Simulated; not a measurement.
# InSb: a changed input and its effect

System: InSb (2 atoms in the cell).
Method of run A: DFT, HSE06, plane waves, PAW, no spin polarisation.

The structure derives from an entry of the Crystallography Open Database. The geometry comes from this level: r2SCAN. Text and figures count atoms from 1; the logs count them from 0 in places.

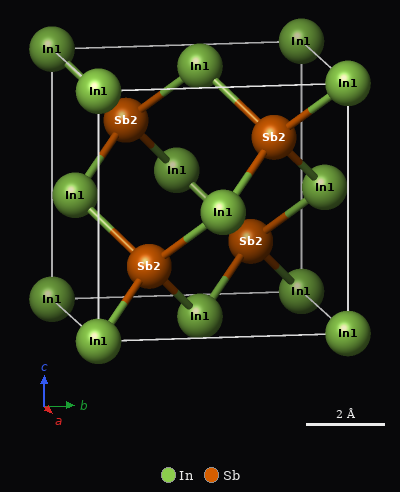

Figure 1. The structure as given in the input (ball-and-stick view of the cell 4 times as large as that of the calculation, set on its symmetry axes, seen slightly off an axis; atoms are numbered from 1 in the order of the input). Near neighbours in the crystal (not all of them lie inside the picture): In has 4 Sb at 2.84 Å; Sb has 4 In at 2.84 Å.

## The input, run A
```yaml
crystal:
  lattice:
    - [0.0, 3.2795276001, 3.2795276001]
    - [3.2795276001, 0.0, 3.2795276001]
    - [3.2795276001, 3.2795276001, 0.0]
  atoms:
    - { symbol: In, position: [0.0, 0.0, 0.0] }
    - { symbol: Sb, position: [0.25, 0.25, 0.25] }
kpoints:
  mp_grid: { grid: [4, 4, 4] }
  band_path:
    path:
      - [0.0, 0.0, 0.0]
      - [-0.5, -0.5, 0.0]
      - [-0.375, -0.375, 0.25]
      - [-0.375, 0.0, 0.375]
      - [0.0, 0.0, 0.5]
      - [-0.5, -0.25, 0.25]
    npoints: 1
hamiltonian:
  xc: hse06
scf:
  occupations: { method: fermi_dirac, width: 0.02 }
  n_extra_bands: 4
output:
  forces: true
  stress: true
  eigenvalues: true
```

Launched with:
```bash
dft run input.yaml --threads 2 --pin off --max-ram 4608MiB --backend cpu --events-out ev --progress --plain --runs-dir out
```

Hardware: 2 threads of Intel Xeon @ 2.70GHz, 189 GiB of memory available, shared host.

## Output, shortened to warnings, some set-up lines, iterations and results (run A)
```
Warning: output.stress: scf.convergence.dr2_threshold = 1e-7 eV (the SCF's general default) is looser than the 2e-10 eV advised for a printed stress (1e-10 eV for each atom of the cell: 2). What an SCF threshold leaves in a stress goes as its square root, and in the free energy as the threshold itself, and one threshold admits the most on a small cell: of the crystals measured, under no hybrid …
Warning: output.stress: scf.exx.energy_threshold = 1e-6 eV is looser than the 2e-8 eV advised for a stress under a hybrid functional (1e-8 eV for each atom of the cell: 2). Every SCF of the exchange loop can meet its threshold on dr2 while the loop round them stops early: no threshold on dr2 bounds what that leaves in the stress. Set scf.exx.energy_threshold to 2e-8 eV or tighter. The threshold …
Basis set: ecut = 420 eV, 1411 PW (Γ), exchange–correlation on 64×64×64 points (8 copies of the dense FFT grid, shifted against one another)
Symmetry: 24 space group operations
k-points: 8 of 64 (time reversal used)
Initial density: superposition of atomic densities (neutral atoms: chi_scale 0, normalization atom), corrected by the library's trained network
[...]
SCF iter   1: F=—  HF=-12082.435337 eV  |F-HF|=—  |Δ(HF+E_count)|=         —  Δρ=1.26e-3  dr2=1.77e-3  ethr=1.77e-3  ⟨swp⟩=6.9  Hψ=591  notcnv=0
SCF iter   2: F=—  HF=-12082.436019 eV  |F-HF|=—  |Δ(HF+E_count)|=   6.83e-4  Δρ=3.17e-4  dr2=1.08e-4  ethr=3.86e-7  ⟨swp⟩=3.0  Hψ=784  notcnv=0
SCF iter   3: F=—  HF=-12082.436077 eV  |F-HF|=—  |Δ(HF+E_count)|=   5.77e-5  Δρ=1.59e-4  dr2=1.10e-5  ethr=3.85e-7  ⟨swp⟩=4.0  Hψ=340  notcnv=0
SCF iter   4: F=—  HF=-12082.436156 eV  |F-HF|=—  |Δ(HF+E_count)|=   7.88e-5  Δρ=2.08e-5  dr2=2.77e-7  ethr=3.93e-8  ⟨swp⟩=3.1  Hψ=317  notcnv=0
SCF iter   5: F=—  HF=-12082.436158 eV  |F-HF|=—  |Δ(HF+E_count)|=   2.21e-6  Δρ=6.07e-6  dr2=2.42e-8  ethr=9.88e-10  ⟨swp⟩=4.5  Hψ=423  notcnv=0
[... 8 lines ...]
SCF iter   1: F=—  HF=-12090.771238 eV  |F-HF|=—  |Δ(HF+E_count)|=         —  Δρ=3.35e-5  dr2=6.85e-7  ethr=9.23e-7  ⟨swp⟩=3.6  Hψ=325  notcnv=0
SCF iter   2: F=—  HF=-12090.771239 eV  |F-HF|=—  |Δ(HF+E_count)|=   9.39e-7  Δρ=2.07e-5  dr2=2.38e-7  ethr=2.31e-9  ⟨swp⟩=4.2  Hψ=433  notcnv=0
SCF iter   3: F=—  HF=-12090.771239 eV  |F-HF|=—  |Δ(HF+E_count)|=   2.99e-8  Δρ=3.88e-6  dr2=2.02e-8  ethr=8.41e-10  ⟨swp⟩=3.2  Hψ=301  notcnv=0
SCF iter   4: F=-12090.771239 eV  HF=-12090.771239 eV  |F-HF|=4.47e-10  |Δ(HF+E_count)|=   7.10e-9  Δρ=1.09e-6  dr2=9.56e-10  ethr=6.36e-11  ⟨swp⟩=3.8  Hψ=393  notcnv=0
SCF 3 converged in 4 iterations: F = -12090.771239 eV  dr2 = 9.56e-10
  Residual-converged pass: ⟨swp⟩=3.0  Hψ=310  notcnv=0  max |occ|·‖R‖ = 1.9e-6 eV (tolerance 2.4e-6 eV)  dr2=9.47e-10  dr2_onsite=1.52e-10  max |Δocc| = 5.2e-14
hybrid outer 2: dexx = +4.484e-7 eV, tail = 7.75e-9 eV, Δε = 5.88e-3 eV (about 1.34e-4 eV left of the loop's levels)
NSCF: frozen V_eff on 6 k-points
hybrid SCF converged: 2 outer / 8 inner (+7 warm-up), last move |dexx| = 4.48e-7 eV, tail = 7.75e-9 eV
Stability not checked: this state was not tested for a lower state beside it, because the functional holds exact exchange (a hybrid, or Hartree-Fock), whose exchange loop this test does not read (fock_operator; see scf.lower_state_search)
Free energy (F): -12090.771239 eV
Frozen-core exchange: fock
Harris-Foulkes:  -12090.771239 eV  (|F-HF|=4.47e-10)
Internal energy: -12090.771227 eV  (E = F + TS)
E sigma→0 (E₀):  -12090.771233 eV
Entropy (-TS):   -0.000011 eV (-0.006 meV/atom)
Fermi energy:    6.756035 eV
--- Per-component energies (eV) ---
  E_band       = -323.810435
  E_kinetic    = 450.133184
  E_local      = -3249.055341  (includes V_loc(G=0)·N_el)
  E_nonlocal   = 730.069545
  E_hartree    = 1399.418279
  E_xc         = -281.424769
  E_vxc        = -156.159402  (∫ρ·V_xc dr)
  E_exx        = -72.932963  (= α·E_x^exact, valence–valence)
  E_paw        = -8741.296960  (= ΣΔE_a)
  E_vpaw       = -751.769829  (= ΣTr[D̂ρ^β])
  E_aug_tail   = 0.000025  (compensation charges beyond the density's cutoff)
  E_ewald      = -2326.218765
  E_core_change = 0.536539  (= ΣΔE_core)
  E_smearing   = -0.000011  (= −TS)
  E_closure    = -0.000000  (closes the sum)
  Σ components = -12090.771239   (vs F -12090.771239, Δ=0.00e0)
--- Forces (eV/Å), atoms counted from 1 ---
  atom   1  In     0.00000000    -0.00000000    -0.00000000
  atom   2  Sb    -0.00000000     0.00000000     0.00000000
  max |Σ_I F_I| component: 1.11e-16 eV/Å
--- Stress (GPa, compression-positive) ---
       -0.123468       0.000000       0.000000
        0.000000      -0.123468       0.000000
       -0.000000       0.000000      -0.123468
  P = ⅓ Tr σ = -0.1235 GPa (-1.235 kbar)
```

The input of run B differs as follows (lines with − go, lines with + come):
```diff
-  mp_grid: { grid: [4, 4, 4] }
+  mp_grid: { grid: [6, 6, 6] }
-  xc: hse06
+  xc: lda
```

How does run B compare with run A?

The total energies belong to different methods, so their difference says nothing on which is more stable or more accurate. The gap of 0.30 eV on the mesh closes. The pressure goes from −0.12 to −2.02 GPa. The functional changes from HSE06 to LDA. The SCF takes 6 iterations against 15. The irreducible k-points go from 8 to 16.

## Output, shortened to warnings, some set-up lines, iterations and results (run B)
```
Basis set: ecut = 420 eV, 1411 PW (Γ)
Symmetry: 24 space group operations
k-points: 16 of 216 (time reversal used)
Initial density: superposition of atomic densities (neutral atoms: chi_scale 0, normalization atom), corrected by the library's trained network
[...]
SCF iter   1: F=—  HF=-11793.120311 eV  |F-HF|=—  |Δ(HF+E_count)|=         —  Δρ=6.56e-3  dr2=1.90e-2  ethr=1.77e-3  ⟨swp⟩=6.3  Hψ=1597  notcnv=0
SCF iter   2: F=—  HF=-11793.111961 eV  |F-HF|=—  |Δ(HF+E_count)|=   8.35e-3  Δρ=2.21e-3  dr2=1.39e-3  ethr=6.78e-5  ⟨swp⟩=3.6  Hψ=706  notcnv=0
SCF iter   3: F=—  HF=-11793.111952 eV  |F-HF|=—  |Δ(HF+E_count)|=   9.26e-6  Δρ=6.02e-4  dr2=1.51e-4  ethr=4.95e-6  ⟨swp⟩=2.0  Hψ=368  notcnv=0
SCF iter   4: F=—  HF=-11793.111957 eV  |F-HF|=—  |Δ(HF+E_count)|=   5.29e-6  Δρ=1.83e-4  dr2=2.41e-5  ethr=5.38e-7  ⟨swp⟩=2.0  Hψ=431  notcnv=0
SCF iter   5: F=—  HF=-11793.111952 eV  |F-HF|=—  |Δ(HF+E_count)|=   4.81e-6  Δρ=1.41e-5  dr2=2.24e-7  ethr=8.59e-8  ⟨swp⟩=2.0  Hψ=433  notcnv=0
SCF iter   6: F=-11793.111952 eV  HF=-11793.111952 eV  |F-HF|=3.82e-9  |Δ(HF+E_count)|=   1.10e-8  Δρ=3.83e-6  dr2=7.50e-9  ethr=3.57e-10  ⟨swp⟩=5.9  Hψ=1292  notcnv=0
SCF 1 converged in 6 iterations: F = -11793.111952 eV  dr2 = 7.50e-9
NSCF: frozen V_eff on 6 k-points
SCF converged after 6 iterations
Free energy (F): -11793.111952 eV
Harris-Foulkes:  -11793.111952 eV  (|F-HF|=3.82e-9)
Internal energy: -11793.111598 eV  (E = F + TS)
E sigma→0 (E₀):  -11793.111775 eV
Entropy (-TS):   -0.000354 eV (-0.177 meV/atom)
Fermi energy:    6.623003 eV
--- Per-component energies (eV) ---
  E_band       = -279.234256
  E_kinetic    = 451.888865
  E_local      = -3255.703786  (includes V_loc(G=0)·N_el)
  E_nonlocal   = 736.949993
  E_hartree    = 1392.922912
  E_xc         = -350.785653
  E_vxc        = -197.676732  (∫ρ·V_xc dr)
  E_paw        = -8443.008547  (= ΣΔE_a)
  E_vpaw       = -800.535220  (= ΣTr[D̂ρ^β])
  E_aug_tail   = 0.000023  (compensation charges beyond the density's cutoff)
  E_ewald      = -2326.218765
  E_core_change = 0.843360  (= ΣΔE_core)
  E_smearing   = -0.000354  (= −TS)
  E_closure    = -0.000000  (closes the sum)
  Σ components = -11793.111952   (vs F -11793.111952, Δ=0.00e0)
--- Forces (eV/Å), atoms counted from 1 ---
  atom   1  In     0.00000000    -0.00000000    -0.00000000
  atom   2  Sb    -0.00000000     0.00000000    -0.00000000
  max |Σ_I F_I| component: 7.40e-17 eV/Å
--- Stress (GPa, compression-positive) ---
       -2.020564       0.000000       0.000000
        0.000000      -2.020564       0.000000
        0.000000       0.000000      -2.020564
  P = ⅓ Tr σ = -2.0206 GPa (-20.206 kbar)
```

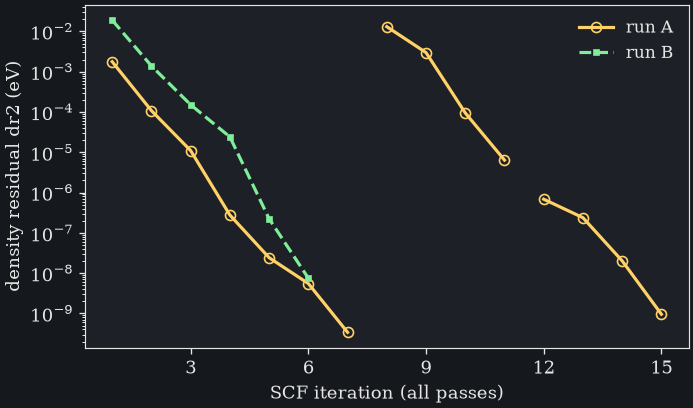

Figure 2. Convergence of the two runs: density residual dr2 against the SCF iteration. A break in a curve parts two SCF passes. Run A takes 15 iterations in all, and run B takes 6.

## The two runs side by side

```csv
quantity,run A,run B
outcome,converged,converged
free energy per atom (eV),−6045.3856,−5896.5560
gap on the mesh (eV),0.30,0.00
pressure (GPa),−0.12,−2.02
largest force (eV/Å),0.000,0.000
SCF iterations,15,6
irreducible k-points,8,16
plane waves at Γ,1411,1411
wall time (shared host),48 s,1.7 s
```

For run A: Warnings: the exchange loop's threshold is looser than advised for the stress; the SCF threshold is looser than advised for the printed stress.
